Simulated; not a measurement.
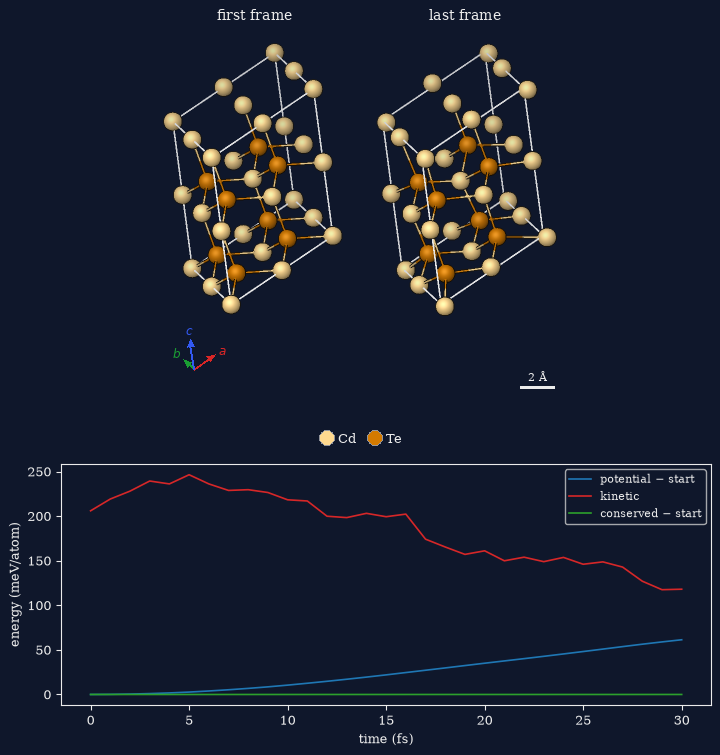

First-principles dynamics of a 16-atom cell of CdTe (built on the measured structure type), 30 fs long. The picture is a ball-and-stick view of the reduced simulation cell, seen slightly off an axis. Bonds to atoms that aren't drawn are left out. Lengths and directions refer to the drawn axes.

Method: DFT, PBEsol, plane waves, PAW. Set-up: plane-wave cutoff 420 eV; k-point mesh 2 × 2 × 2; Fermi-Dirac smearing 0.146 eV; Langevin thermostat and barostat (NPT); set temperature 1700 K; time step 1 fs.

Input
```yaml
crystal:
  lattice:
    - [0.0, 6.5598024895, 6.5598024895]
    - [6.5598024895, 0.0, 6.5598024895]
    - [6.5598024895, 6.5598024895, 0.0]
  atoms:
    - { symbol: Cd, position: [0.0, 0.0, 0.0] }
    - { symbol: Te, position: [0.125, 0.125, 0.125] }
    - { symbol: Cd, position: [0.0, 0.0, 0.5] }
    - { symbol: Te, position: [0.125, 0.125, 0.625] }
    - { symbol: Cd, position: [0.0, 0.5, 0.0] }
    - { symbol: Te, position: [0.125, 0.625, 0.125] }
    - { symbol: Cd, position: [0.0, 0.5, 0.5] }
    - { symbol: Te, position: [0.125, 0.625, 0.625] }
    - { symbol: Cd, position: [0.5, 0.0, 0.0] }
    - { symbol: Te, position: [0.625, 0.125, 0.125] }
    - { symbol: Cd, position: [0.5, 0.0, 0.5] }
    - { symbol: Te, position: [0.625, 0.125, 0.625] }
    - { symbol: Cd, position: [0.5, 0.5, 0.0] }
    - { symbol: Te, position: [0.625, 0.625, 0.125] }
    - { symbol: Cd, position: [0.5, 0.5, 0.5] }
    - { symbol: Te, position: [0.625, 0.625, 0.625] }
kpoints:
  mp_grid: { grid: [2, 2, 2] }
hamiltonian:
  xc: pbesol
scf:
  occupations: { method: fermi_dirac, width: 0.146 }
md:
  ensemble: npt_langevin
  temperature: 1700
  timestep: 1.0
  n_steps: 30
  initial_velocities: maxwell_boltzmann
  seed: 5722
```

Launched with:
```bash
dft run input.yaml --threads 4 --pin off --max-ram 3686MiB --backend cpu --events-out ev --progress --plain --runs-dir out
```

Is this trajectory numerically sound?

Answer. The conserved quantity stays between −0.0029 and 0.015 meV per atom of its start. A straight-line fit has a slope that amounts to +0.018 meV per atom over 30 fs (under 0.1 % of the mean kinetic energy), its mean offset in the second half is under 0.1 %, and the ripple about the line is under 0.1 % of the kinetic energy's fluctuation. With a drift under 2 % and a ripple under 7 %, the integration is accurate. Over the second half the temperature averages 1193 K (spread ±179 K). The temperature is still falling (1679 K in the second quarter, 1054 K in the last), so the run isn't equilibrated. The potential energy still changes at the end, so equilibrium isn't shown. The potential energy in the second half lies on average 41.7 meV per atom above the first frame. The mean pressure there is −0.4 GPa. The volume ends +1.5 % from the start.

Timing: the PBEsol dynamics run behind this (16 atoms in its input) took 4.3 min on 4 threads of Arm Neoverse V2, with a peak memory of 2.7 GiB. The host was shared, and the program was a development build.
